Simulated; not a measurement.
Ti₄H₃

The calculation's input:

```
crystal:
  lattice:
    - [4.22111007, 0.0, 0.0]
    - [0.0, 4.22111007, 0.0]
    - [0.0, 0.0, 4.36890902]
  atoms:
    - { symbol: Ti, position: [0.25549103, 0.25549103, 0.25972063] }
    - { symbol: Ti, position: [0.74450897, 0.74450897, 0.25972063] }
    - { symbol: Ti, position: [0.74450897, 0.25549103, 0.74027937] }
    - { symbol: Ti, position: [0.25549103, 0.74450897, 0.74027937] }
    - { symbol: H, position: [0.0, 0.0, 0.0] }
    - { symbol: H, position: [0.0, 0.0, 0.5] }
    - { symbol: H, position: [0.5, 0.5, 0.0] }
basis:
  ecutwfc: 500
kpoints:
  mp_grid: { grid: [10, 10, 8] }
hamiltonian:
  xc: r2scan
scf:
  occupations: { method: gaussian, width: 0.1 }
output:
  forces: true
  stress: true
  eigenvalues: true
  write_density: true
  write_potential: true
  elf: true
  volumetric_format: npy
relax:
  adjacent_minimum: "off"
  f_tol: 0.01
  max_steps: 80
  cell: { stress_tol: 0.05 }
```

Command:

```sh
dft run input.yaml --threads 1 --pin off --max-ram 2560MiB --backend cpu --events-out ev --progress --plain --runs-dir out
```

Below, planes, directions and counts refer to the conventional cell (a = 4.21 Å, b = 4.21 Å, c = 4.38 Å, α = 90.00°, β = 90.00°, γ = 90.00°).

The fields are those of the run's last geometry, not of the input's.

Space group P-42m; a cell that goes back to a database of computed crystals (as listed there, or changed since), not necessarily the ambient phase; started from the database_111 prototype, which need not be the ambient phase; computed without spin polarisation.

These are results of an electronic-structure code, DFT r2SCAN, scalar-relativistic, plane waves, PAW, not measurements.

Q: What will maps of the valence pseudo-density and electron localisation function show?

A: Ti–H (1.85 Å): ρ is about 0.52 e/Å³ halfway; the ELF climbs to about 1 towards the hydrogen.
Ti–Ti (3.01 Å): the density is about 0.2 e/Å³ at the midpoint; the ELF is about 0.25 at the midpoint (no shared electron pair shows on this line).
Ti–Ti (3.07 Å): ρ is about 0.2 e/Å³ halfway; the ELF is about 0.30 at the midpoint (no localised pair shows between them).
The ELF has a maximum of about 0.75 in the space between the atoms, 1.8 Å from four Ti atoms, on no atom or two-centre bond.

Q: Does the calculation make it a metal, or give it a gap?

A: It is metallic or semimetallic at this level of theory: no gap opens.

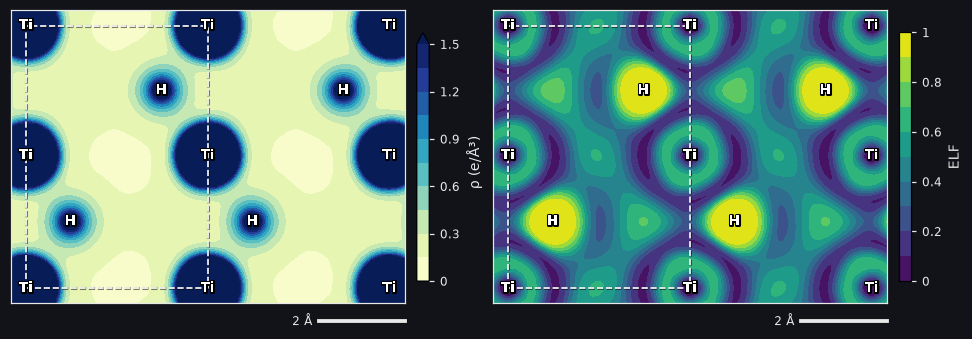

Computed valence pseudo-density and electron localisation function on the (101) plane of the conventional cell, in this order. 

The density is the valence pseudo-density of a PAW calculation; it isn't the true density close to the nuclei.

Cost: the r2SCAN cell relaxation behind this (7 atoms in its input) took 3.2 min (wall time) on one thread of Arm Neoverse V2, with a peak memory of 0.61 GiB. The host was shared with other jobs. The program was a development build.
